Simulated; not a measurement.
## Energy of Ru along a shift of atoms along one path

System: Ru (2 atoms in the cell).
Method: DFT PBE, scalar-relativistic, plane waves, PAW, no spin polarisation.

The 5 runs differ only in the geometry, by a shift of atoms along one path in a fixed cell. The shift s is measured from run 3: Ru1 moves along the Cartesian direction (0.00, 1.00, 0.00). The structure derives from an entry of the Crystallography Open Database.

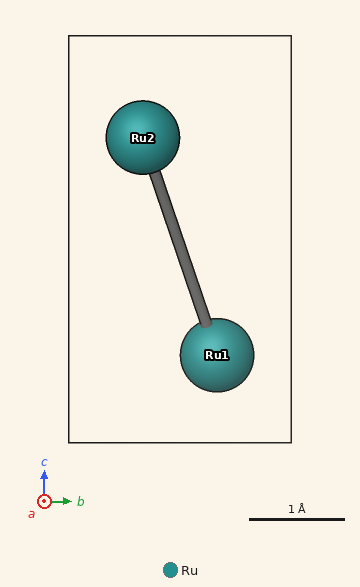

Figure 1. The structure of run 3 (ball-and-stick view of the cell of the calculation, along the a axis; atoms are numbered from 1 in the order of the input). An atom can appear more than once, as a periodic image.

## Input of run 3
```yaml
crystal:
  lattice:
    - [2.7057993342, 0.0, 0.0]
    - [-1.3528996671, 2.343290961, 0.0]
    - [0.0, 0.0, 4.2819]
  atoms:
    - { symbol: Ru, position: [0.3333333333, 0.6666666667, 0.2149688223] }
    - { symbol: Ru, position: [0.6666666667, 0.3333333333, 0.75] }
basis:
  ecutwfc: 420
kpoints:
  mp_grid: { grid: [24, 24, 12] }
hamiltonian:
  xc: pbe
scf:
  occupations: { method: gaussian, width: 0.15 }
output:
  forces: true
  stress: true
  eigenvalues: true
```

Command:
```bash
dft run input.yaml --threads 1 --pin off --max-ram 2560MiB --backend cpu --events-out ev --progress --plain --runs-dir out
```

Lattice vectors (Å) and fractional positions of run 3:
```
   2.705799    0.000000    0.000000
  -1.352900    2.343291    0.000000
   0.000000    0.000000    4.281900
Ru  0.333333  0.666667  0.214969
Ru  0.666667  0.333333  0.750000
```

Run 4 differs from it as follows:
```diff
-    - { symbol: Ru, position: [0.3333333333, 0.6666666667, 0.2149688223] }
+    - { symbol: Ru, position: [0.365339602, 0.7306792039, 0.2149688223] }
```

## Results, with one run withheld

| run | shift s of Ru1 (Å) | free energy per atom, from the lowest run given (meV) | pressure (GPa) | force along the path (eV/Å) |
| --- | --- | --- | --- | --- |
| 1 | −0.3000 | 164.88 | 12.61 | 2.155 |
| 2 | −0.1500 | 41.59 | 9.74 | 1.098 |
| 3 | 0.0000 | 0.00 | 8.67 | 0.000 |
| 4 | 0.1500 | ? | ? | ? |
| 5 | 0.3000 | 152.40 | 13.40 | −1.949 |

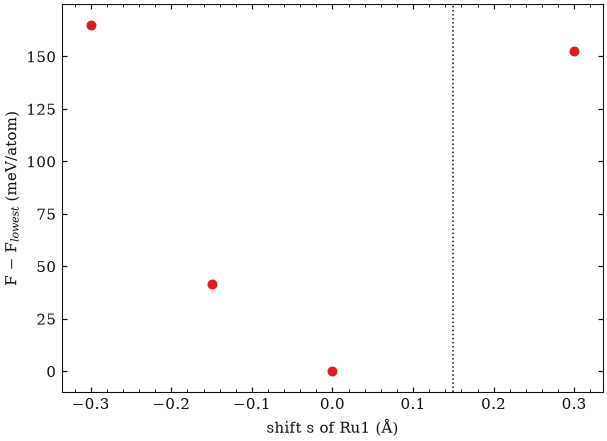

Figure 2. Free energy per atom of the runs given; the dotted line marks run 4.

Estimate the energy of run 4 from the others.

A quadratic polynomial in the coordinate, fitted to the 4 runs given, misses them by at most 0.69 meV per atom. With x = s + 0.0375, it reads F = 2.7246 − 152.78 x + 1767.5 x² (meV per atom). At run 4 it gives 36.22 meV per atom, and the run itself gives 39.89. The slope of the fit gives a force −dF/ds of −1.020 eV/Å along the path (summed over the atoms that move), and the printed forces give −1.032 eV/Å. The fit has its minimum at s = 0.0057 Å.

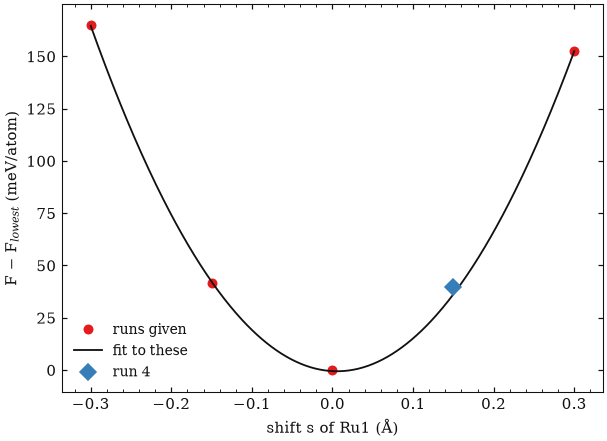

Figure 3. The fit and the withheld run.

## Output, shortened to warnings, some set-up lines, iterations and results (run 4)
```
Basis set: ecut = 420 eV, 537 PW (Γ), exchange–correlation on 40×40×60 points (8 copies of the dense FFT grid, shifted against one another)
Symmetry: 4 space group operations
k-points: 1814 of 6912
Initial density: superposition of atomic densities (neutral atoms: chi_scale 0, normalization atom), corrected by the library's trained network
[...]
SCF iter   1: F=—  HF=-11757.153184 eV  |F-HF|=—  |Δ(HF+E_count)|=         —  Δρ=7.05e-3  dr2=2.72e-3  ethr=1.77e-3  ⟨swp⟩=5.0  Hψ=141148  notcnv=0
SCF iter   2: F=—  HF=-11757.155261 eV  |F-HF|=—  |Δ(HF+E_count)|=   2.08e-3  Δρ=4.07e-3  dr2=9.47e-4  ethr=8.50e-6  ⟨swp⟩=2.0  Hψ=75861  notcnv=0
SCF iter   3: F=—  HF=-11757.156263 eV  |F-HF|=—  |Δ(HF+E_count)|=   1.00e-3  Δρ=4.86e-4  dr2=1.41e-4  ethr=2.96e-6  ⟨swp⟩=2.0  Hψ=50552  notcnv=0
SCF iter   4: F=—  HF=-11757.156228 eV  |F-HF|=—  |Δ(HF+E_count)|=   3.55e-5  Δρ=2.04e-4  dr2=6.32e-6  ethr=4.41e-7  ⟨swp⟩=2.0  Hψ=50884  notcnv=0
SCF iter   5: F=—  HF=-11757.156194 eV  |F-HF|=—  |Δ(HF+E_count)|=   3.32e-5  Δρ=7.92e-5  dr2=3.48e-7  ethr=1.97e-8  ⟨swp⟩=2.0  Hψ=57097  notcnv=0
SCF iter   6: F=-11757.156195 eV  HF=-11757.156195 eV  |F-HF|=1.91e-8  |Δ(HF+E_count)|=   4.30e-7  Δρ=9.59e-6  dr2=2.62e-8  ethr=3.13e-10  ⟨swp⟩=5.0  Hψ=146728  notcnv=0
SCF 1 converged in 6 iterations: F = -11757.156195 eV  dr2 = 2.62e-8
SCF converged after 6 iterations
Free energy (F): -11757.156195 eV
Harris-Foulkes:  -11757.156195 eV  (|F-HF|=1.91e-8)
Internal energy: -11757.135286 eV  (E = F + TS)
E sigma→0 (E₀):  -11757.145740 eV
Entropy (-TS):   -0.020909 eV (-10.454 meV/atom)
Fermi energy:    23.580622 eV
--- Per-component energies (eV) ---
  E_band       = -106.292132
  E_kinetic    = 1030.233279
  E_local      = -2552.576257  (includes V_loc(G=0)·N_el)
  E_nonlocal   = 686.435778
  E_hartree    = 826.245844
  E_xc         = -381.734104
  E_vxc        = -479.321022  (∫ρ·V_xc dr)
  E_paw        = -6921.635438  (= ΣΔE_a)
  E_vpaw       = -443.556020  (= ΣTr[D̂ρ^β])
  E_aug_tail   = -0.000358  (compensation charges beyond the density's cutoff)
  E_ewald      = -4444.104030
  E_smearing   = -0.020909  (= −TS)
  E_closure    = 0.000000  (closes the sum)
  Σ components = -11757.156195   (vs F -11757.156195, Δ=0.00e0)
--- Forces (eV/Å), atoms counted from 1 ---
  atom   1  Ru     0.00000000    -1.03173424     2.00283098
  atom   2  Ru     0.00000000     1.03173424    -2.00283098
  max |Σ_I F_I| component: 0.00e0 eV/Å
--- Stress (GPa, compression-positive) ---
        4.395676       0.000000       0.000000
        0.000000      10.810120      -4.063589
        0.000000      -4.063587      14.345571
  P = ⅓ Tr σ = 9.8505 GPa (98.505 kbar)
```

Timing: 5 timed runs behind this (PBE single point; inputs of 2 atoms) needed 17 to 49 s of wall time each (median 44 s), on one thread of Intel Xeon Platinum 8375C (Ice Lake). The hosts were shared with other jobs. The program was a development build.
